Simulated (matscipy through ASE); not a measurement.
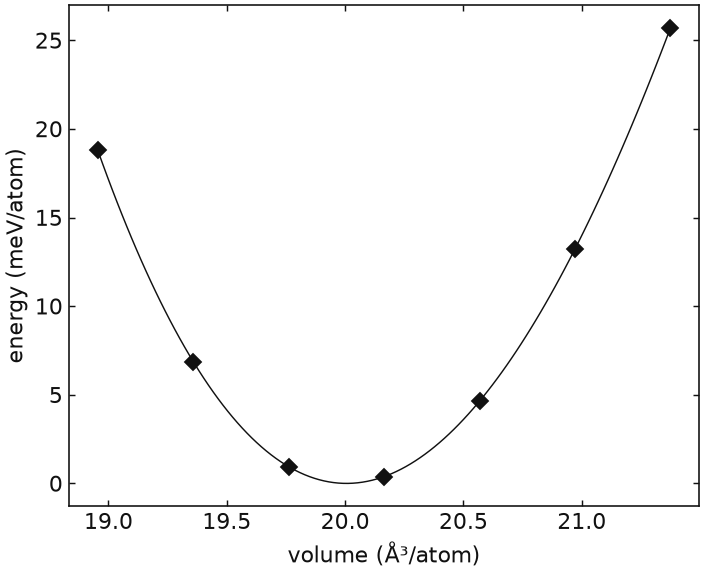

The figure shows the energy against volume.

Computed with matscipy through ASE ASE 3.29.0, matscipy 1.3.0: interatomic potential or force field; energies at scaled volumes of the given cell, shape and fractions fixed unless a setting frees them, counted from the fit's minimum, third-order Birch-Murnaghan fit.

**For which of these solids was it computed?**
A. SiC, P6_3mc (No. 186)
B. Si, Fd-3m (No. 227)
C. C, P6_3/mmc (No. 194)

B, Si: energy from 0.38 meV/atom to 25.70 meV/atom, V0 20.01 Å³/atom, B0 99 GPa. The others give: C, energy from 0.49 meV/atom to 35.30 meV/atom, V0 5.629 Å³/atom, B0 484 GPa; SiC, energy from 0.03 meV/atom to 42.99 meV/atom, V0 10.11 Å³/atom, B0 223 GPa.

For C, limits of the calculation: the atomic fractions, and in a volume scan the shape, are frozen while scaling, which makes layered, chain and framework solids too stiff.

For SiC, limits of the calculation: the atomic fractions, and in a volume scan the shape, are frozen while scaling, which makes layered, chain and framework solids too stiff.

Time and hardware: 3 timed runs behind this needed 0.76 to 1.7 s of wall time each, on one thread of various Arm Neoverse processors. The hosts were shared with other jobs.
